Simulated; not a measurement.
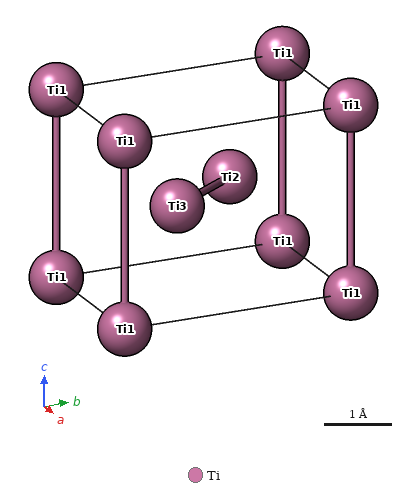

**Figure 1.** The input geometry of run 1 (ball-and-stick view of the cell of the calculation, seen slightly off an axis; atoms are numbered from 1 in the order of the input). An atom can appear more than once, as a periodic image.

# Ti: a changed input and its effect

System: Ti (3 atoms in the cell).
Method of run 1: DFT PBE, scalar-relativistic, plane waves, PAW, PAW set soft_1, no spin polarisation.

The structure derives from a Materials Project entry. Text and figures count atoms from 1; the logs count them from 0 in places.

Input, run 1:
```yaml
crystal:
  lattice:
    - [4.6171053002, 0.0, 0.0]
    - [-2.3085526501, 3.998530482, 0.0]
    - [0.0, 0.0, 2.8552651859]
  atoms:
    - { symbol: Ti, position: [0.0, 0.0, 0.0] }
    - { symbol: Ti, position: [0.3333333333, 0.6666666667, 0.5] }
    - { symbol: Ti, position: [0.6666666667, 0.3333333333, 0.5] }
basis:
  ecutwfc: 520.0
kpoints:
  mp_grid: { grid: [12, 12, 14] }
hamiltonian:
  xc: pbe
  pseudopotentials: { kind: paw, paw: { folder: soft_1 } }
scf:
  occupations: { method: gaussian, width: 0.15 }
output:
  forces: true
  stress: true
  eigenvalues: true
```

Launched with:
```bash
dft run input.yaml --threads 2 --pin off --max-ram 4096MiB --backend cpu --events-out ev --progress --plain --runs-dir out
```

Hardware: 2 threads of Arm Neoverse N1, 98 GiB of memory available, shared host.

Output, shortened to warnings, some set-up lines, iterations and results (run 1):
```
Basis set: ecut = 520 eV, 1409 PW (Γ), exchange–correlation on 72×72×48 points (8 copies of the dense FFT grid, shifted against one another)
Symmetry: 24 space group operations
k-points: 152 of 2016
Initial density: superposition of atomic densities (chi_scale 0.1, normalization cell)
[...]
SCF iter   1: F=—  HF=-7499.695066 eV  |F-HF|=—  |Δ(HF+E_count)|=         —  Δρ=6.14e-2  dr2=2.29e0  ethr=3.10e-3  ⟨swp⟩=3.0  Hψ=11175  notcnv=0
SCF iter   2: F=—  HF=-7499.190713 eV  |F-HF|=—  |Δ(HF+E_count)|=   5.04e-1  Δρ=3.10e-2  dr2=6.54e-1  ethr=3.10e-3  ⟨swp⟩=2.2  Hψ=6042  notcnv=0
SCF iter   3: F=—  HF=-7499.030347 eV  |F-HF|=—  |Δ(HF+E_count)|=   1.60e-1  Δρ=4.27e-3  dr2=1.54e-2  ethr=1.82e-3  ⟨swp⟩=2.0  Hψ=4797  notcnv=0
SCF iter   4: F=—  HF=-7499.031406 eV  |F-HF|=—  |Δ(HF+E_count)|=   1.06e-3  Δρ=1.09e-3  dr2=6.06e-4  ethr=4.27e-5  ⟨swp⟩=1.8  Hψ=4260  notcnv=0
SCF iter   5: F=—  HF=-7499.031456 eV  |F-HF|=—  |Δ(HF+E_count)|=   4.98e-5  Δρ=2.55e-4  dr2=3.12e-5  ethr=1.68e-6  ⟨swp⟩=2.0  Hψ=4624  notcnv=0
SCF iter   6: F=—  HF=-7499.031451 eV  |F-HF|=—  |Δ(HF+E_count)|=   5.42e-6  Δρ=1.13e-4  dr2=1.25e-5  ethr=8.68e-8  ⟨swp⟩=2.2  Hψ=5742  notcnv=0
SCF iter   7: F=-7499.031450 eV  HF=-7499.031450 eV  |F-HF|=3.49e-8  |Δ(HF+E_count)|=   6.04e-7  Δρ=1.68e-5  dr2=9.94e-8  ethr=2.78e-10  ⟨swp⟩=3.3  Hψ=12210  notcnv=0
SCF 1 converged in 7 iterations: F = -7499.031450 eV  dr2 = 9.94e-8
SCF converged after 7 iterations
Free energy (F): -7499.031450 eV
Harris-Foulkes:  -7499.031450 eV  (|F-HF|=3.49e-8)
Internal energy: -7498.999646 eV  (E = F + TS)
E sigma→0 (E₀):  -7499.015548 eV
Entropy (-TS):   -0.031804 eV (-10.601 meV/atom)
Fermi energy:    12.985801 eV
--- Per-component energies (eV) ---
  E_band       = -484.111539
  E_kinetic    = 842.037112
  E_local      = -2647.257288  (includes V_loc(G=0)·N_el)
  E_nonlocal   = 181.542272
  E_hartree    = 1048.407611
  E_xc         = -348.029395
  E_vxc        = -435.761246  (∫ρ·V_xc dr)
  E_paw        = -3126.402841  (= ΣΔE_a)
  E_vpaw       = -521.477667  (= ΣTr[D̂ρ^β])
  E_aug_tail   = -0.000090  (compensation charges beyond the density's cutoff)
  E_ewald      = -3449.297026
  E_smearing   = -0.031804  (= −TS)
  E_closure    = 0.000000  (closes the sum)
  Σ components = -7499.031450   (vs F -7499.031450, Δ=0.00e0)
--- Forces (eV/Å), atoms counted from 1 ---
  atom   1  Ti     0.00000000    -0.00000000     0.00000000
  atom   2  Ti    -0.00000000    -0.00000000     0.00000000
  atom   3  Ti    -0.00000000     0.00000000     0.00000000
  max |Σ_I F_I| component: 1.30e-16 eV/Å
--- Stress (GPa, compression-positive) ---
       -2.616953       0.000000      -0.000000
        0.000000      -2.616953      -0.000000
       -0.000000      -0.000000      -2.745383
  P = ⅓ Tr σ = -2.6598 GPa (-26.598 kbar)
```

For run 2 the input was changed thus:
```diff
-basis:
-  ecutwfc: 520.0
-  xc: pbe
+  xc: pbesol
```

What does this change do to the results?

The total energies belong to different methods, so their difference says nothing on which is more stable or more accurate. The pressure goes from −2.66 to −6.94 GPa. The functional changes from PBE to PBEsol. The SCF takes 8 iterations against 7. The plane waves at Γ go from 1409 to 1011. On the same kind of shared host run 2 took about 0.59 times as long.

Output, shortened to warnings, some set-up lines, iterations and results (run 2):
```
Warning: [file] the record states the generating functional pbe (its physics header spells it `PBE`), which answers neither for hamiltonian.xc's functional nor for the pbesol family's — results may be inconsistent (PPs are generated against a specific XC)
Basis set: ecut = 420 eV, 1011 PW (Γ), exchange–correlation on 64×64×40 points (8 copies of the dense FFT grid, shifted against one another)
Symmetry: 24 space group operations
k-points: 152 of 2016
Initial density: superposition of atomic densities (chi_scale 0.1, normalization cell)
[...]
SCF iter   1: F=—  HF=-7422.478447 eV  |F-HF|=—  |Δ(HF+E_count)|=         —  Δρ=6.61e-2  dr2=2.59e0  ethr=3.10e-3  ⟨swp⟩=2.9  Hψ=11095  notcnv=0
SCF iter   2: F=—  HF=-7421.873875 eV  |F-HF|=—  |Δ(HF+E_count)|=   6.05e-1  Δρ=3.25e-2  dr2=7.07e-1  ethr=3.10e-3  ⟨swp⟩=2.2  Hψ=6232  notcnv=0
SCF iter   3: F=—  HF=-7421.682172 eV  |F-HF|=—  |Δ(HF+E_count)|=   1.92e-1  Δρ=4.41e-3  dr2=1.59e-2  ethr=1.96e-3  ⟨swp⟩=2.1  Hψ=4824  notcnv=0
SCF iter   4: F=—  HF=-7421.682779 eV  |F-HF|=—  |Δ(HF+E_count)|=   6.08e-4  Δρ=1.04e-3  dr2=6.48e-4  ethr=4.42e-5  ⟨swp⟩=1.5  Hψ=4426  notcnv=0
SCF iter   5: F=—  HF=-7421.682807 eV  |F-HF|=—  |Δ(HF+E_count)|=   2.76e-5  Δρ=2.47e-4  dr2=3.54e-5  ethr=1.80e-6  ⟨swp⟩=2.0  Hψ=4532  notcnv=0
SCF iter   6: F=—  HF=-7421.682783 eV  |F-HF|=—  |Δ(HF+E_count)|=   2.40e-5  Δρ=1.10e-4  dr2=1.20e-5  ethr=9.84e-8  ⟨swp⟩=2.1  Hψ=5592  notcnv=0
SCF iter   7: F=—  HF=-7421.682783 eV  |F-HF|=—  |Δ(HF+E_count)|=   4.44e-7  Δρ=1.79e-5  dr2=2.02e-7  ethr=3.34e-8  ⟨swp⟩=1.6  Hψ=3456  notcnv=0
SCF iter   8: F=-7421.682783 eV  HF=-7421.682783 eV  |F-HF|=1.15e-8  |Δ(HF+E_count)|=   3.98e-9  Δρ=5.36e-6  dr2=1.47e-8  ethr=2.78e-10  ⟨swp⟩=4.2  Hψ=10826  notcnv=0
SCF 1 converged in 8 iterations: F = -7421.682783 eV  dr2 = 1.47e-8
SCF converged after 8 iterations
Free energy (F): -7421.682783 eV
Harris-Foulkes:  -7421.682783 eV  (|F-HF|=1.15e-8)
Internal energy: -7421.650684 eV  (E = F + TS)
E sigma→0 (E₀):  -7421.666733 eV
Entropy (-TS):   -0.032099 eV (-10.700 meV/atom)
Fermi energy:    12.855987 eV
--- Per-component energies (eV) ---
  E_band       = -484.925633
  E_kinetic    = 840.935325
  E_local      = -2648.433578  (includes V_loc(G=0)·N_el)
  E_nonlocal   = 185.453983
  E_hartree    = 1045.446671
  E_xc         = -344.728041
  E_vxc        = -433.594485  (∫ρ·V_xc dr)
  E_paw        = -3051.445936  (= ΣΔE_a)
  E_vpaw       = -520.176218  (= ΣTr[D̂ρ^β])
  E_aug_tail   = -0.000235  (compensation charges beyond the density's cutoff)
  E_ewald      = -3449.297026
  E_core_change = 0.418154  (= ΣΔE_core)
  E_smearing   = -0.032099  (= −TS)
  E_closure    = -0.000000  (closes the sum)
  Σ components = -7421.682783   (vs F -7421.682783, Δ=0.00e0)
--- Forces (eV/Å), atoms counted from 1 ---
  atom   1  Ti     0.00000000     0.00000000     0.00000000
  atom   2  Ti     0.00000000     0.00000000     0.00000000
  atom   3  Ti     0.00000000    -0.00000000     0.00000000
  max |Σ_I F_I| component: 3.70e-17 eV/Å
--- Stress (GPa, compression-positive) ---
       -6.970207       0.000000      -0.000000
        0.000000      -6.970207      -0.000000
       -0.000000      -0.000000      -6.866419
  P = ⅓ Tr σ = -6.9356 GPa (-69.356 kbar)
```

The two runs side by side:

```tsv
quantity	run 1	run 2
outcome	converged	converged
free energy per atom (eV)	−2499.6771	−2473.8943
energy per atom, smearing taken to zero (eV)	−2499.6718	−2473.8889
gap on the mesh (eV)	0.00	0.00
pressure (GPa)	−2.66	−6.94
largest force (eV/Å)	0.000	0.000
SCF iterations	7	8
irreducible k-points	152	152
plane waves at Γ	1409	1011
wall time (shared host)	15 s	8.7 s
```

For run 2: Warnings: the PAW datasets were made with another functional. The cell is under a tension of 6.9 GPa at this level, so it is not at its volume of zero pressure.
